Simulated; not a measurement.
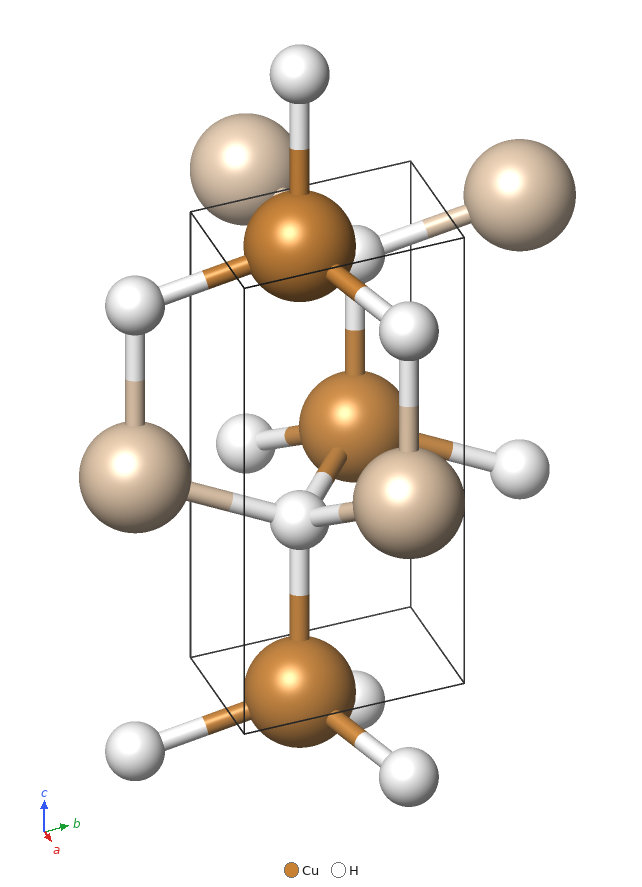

We look at a ball-and-stick model of the crystal slightly off an axis. The conventional unit cell is drawn as a box. The first bonded neighbours in the surrounding cells are also shown, in fainter colours. Cell: a = 2.91 Å, b = 2.91 Å, c = 4.64 Å, α = 90.00°, β = 90.00°, γ = 120.00°.

Note that this is a structure as deposited in the Crystallography Open Database, scaled to 101.8 % of the listed volume, and that it hasn't been relaxed. A calculation with the program used it as input.

> What is this?

This is CuH. The lattice is primitive hexagonal and the space group P6_3mc (No. 186). Its structure type: wurtzite. Atoms per cell: 4 (2 Cu, 2 H). The coordination shell of Cu holds four H in a tetrahedral arrangement at about 1.8 Å. H is linked to four Cu in a tetrahedral arrangement at about 1.8 Å. Not all metal-metal contacts are counted. The bonds build a three-dimensional framework.

Setup: DFT, PAW plane waves, r2SCAN; a kinetic-energy cutoff of 500 eV, k-points about 0.25 Å⁻¹ apart, Gaussian smearing of 0.039 eV, no spin polarisation.

> What is the band gap, if any?

A semiconductor at this level, with a gap of 0.85 eV on the k-mesh.

> What net charge does each kind of atom have (Bader)?

Cu +0.40 e; H -0.40 e.

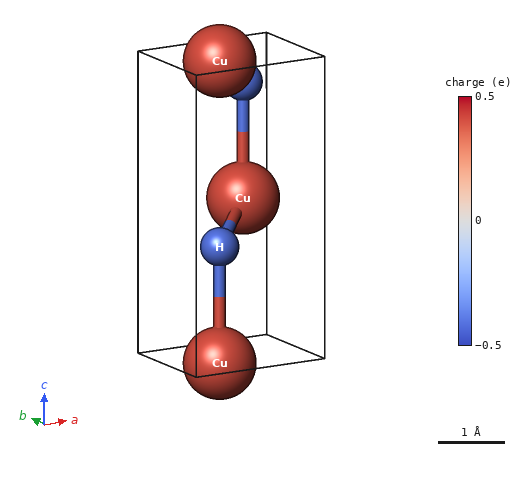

The atoms coloured by those charges. The run's cell of 4 atoms is drawn, so axes and origin can differ from the first picture.

> Does this geometry sit at a stationary point of the energy?

No. The largest force is 0.04 eV/Å, on Cu and H. The pressure is -7.7 GPa, so the cell would contract.

The run behind this (4 atoms in its input) took 37 s (wall time) on one thread (processor not recorded). The program was a development build.
